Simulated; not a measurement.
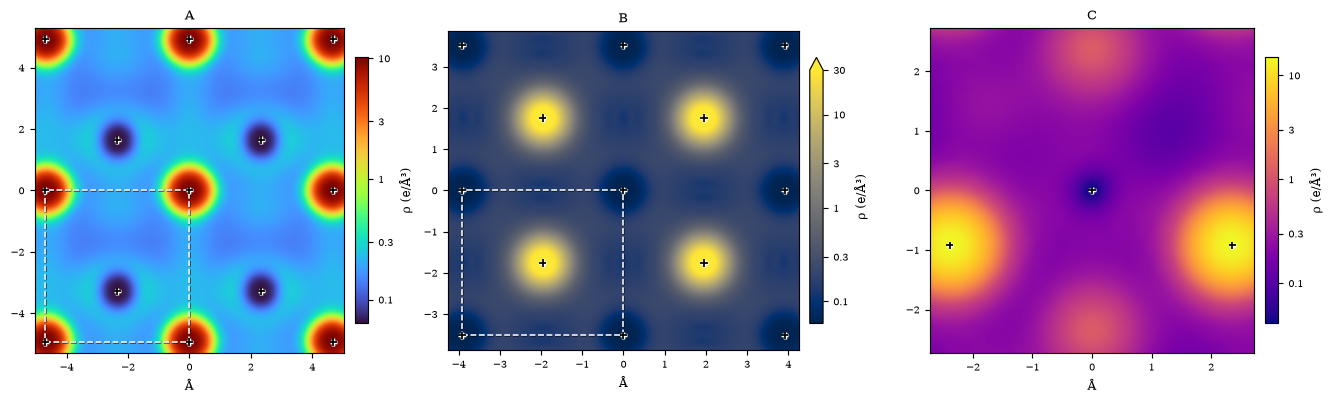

The valence pseudo-density of 3 systems, each on a plane through atoms (crosses mark nuclei in the plane).

These are results of an electronic-structure code, DFT PBEsol, scalar-relativistic, plane waves, PAW, not measurements.

System 1: AlNi3, the (010) plane of the conventional cell. Space group P4/mmm; a structure from a database of computed crystals, not necessarily the ambient phase; changed on purpose from its base cell (strain +0.1125 x Voigt [1, 1, 0, 0, 0, 0], atoms carried along); computed pressure about −26 GPa in this cell; spin-polarised.

```yaml
crystal:
  lattice:
    - [3.91499, 0.00000, 0.00000]
    - [0.00000, 3.91499, 0.00000]
    - [0.00000, 0.00000, 3.51909]
  atoms:
    - { symbol: Al, position: [0.00000, 0.00000, 0.00000] }
    - { symbol: Ni, position: [0.00000, 0.50000, 0.50000] }
    - { symbol: Ni, position: [0.50000, 0.00000, 0.50000] }
    - { symbol: Ni, position: [0.50000, 0.50000, 0.00000] }
```

System 2: BeAu, the (010) plane of the conventional cell. Space group P2₁3; changed on purpose from its base cell (volume × 1.06, shape and atoms relaxed); computed pressure about −8 GPa in this cell.

```
CELL_PARAMETERS angstrom
4.75017 0.00000 0.00000
0.00000 4.75017 0.00000
0.00000 0.00000 4.75017
ATOMIC_POSITIONS crystal
Be 0.84530 0.84530 0.84530
Be 0.65470 0.15470 0.34530
Be 0.34530 0.65470 0.15470
Be 0.15470 0.34530 0.65470
Au 0.15118 0.15118 0.15118
Au 0.34882 0.84882 0.65118
Au 0.65118 0.34882 0.84882
Au 0.84882 0.65118 0.34882
```

System 3: TiAl, the (110) plane of the conventional cell. Space group P-6m2; a structure from a database of computed crystals, not necessarily the ambient phase; changed on purpose from its base cell (strain +0.0150 x Voigt [0, 0, 1, 0, 0, 0], atoms carried along); computed without spin polarisation.

```
Ti Al
1.0
     2.84782    0.00000    0.00000
    -1.42391    2.46629    0.00000
     0.00000    0.00000    4.68924
Ti Al
1 1
Cartesian
  0.0000 0.0000 0.0000
  0.0000 1.6442 2.3446
```

Which map belongs to which system?

Answer. Panel A is system 3, TiAl: the plane holds Ti and Al. Ti–Al (2.86 Å): ρ at the midpoint is about 0.2 e/Å³. Panel B is system 1, AlNi3: the plane holds Al and Ni. Al–Ni (2.63 Å): ρ at the midpoint is about 0.24 e/Å³. Panel C is system 2, BeAu: the plane holds Be and Au. Be–Au (2.53 Å): ρ is about 0.38 e/Å³ halfway.

Wall times: PBEsol relaxation (8 atoms), 41 s on 2 threads of Arm Neoverse V1; PBEsol single point (2 runs, 2 to 4 atoms), 19 s to 1.7 min each on one thread of Arm Neoverse V2. Launch command of the longest: `dft run input.yaml --threads 1 --pin off --max-ram 2560MiB --backend cpu --events-out ev --progress --plain --runs-dir out`. Each time covers all that its run computed. The hosts were shared, so the times are rough. The program was a development build.
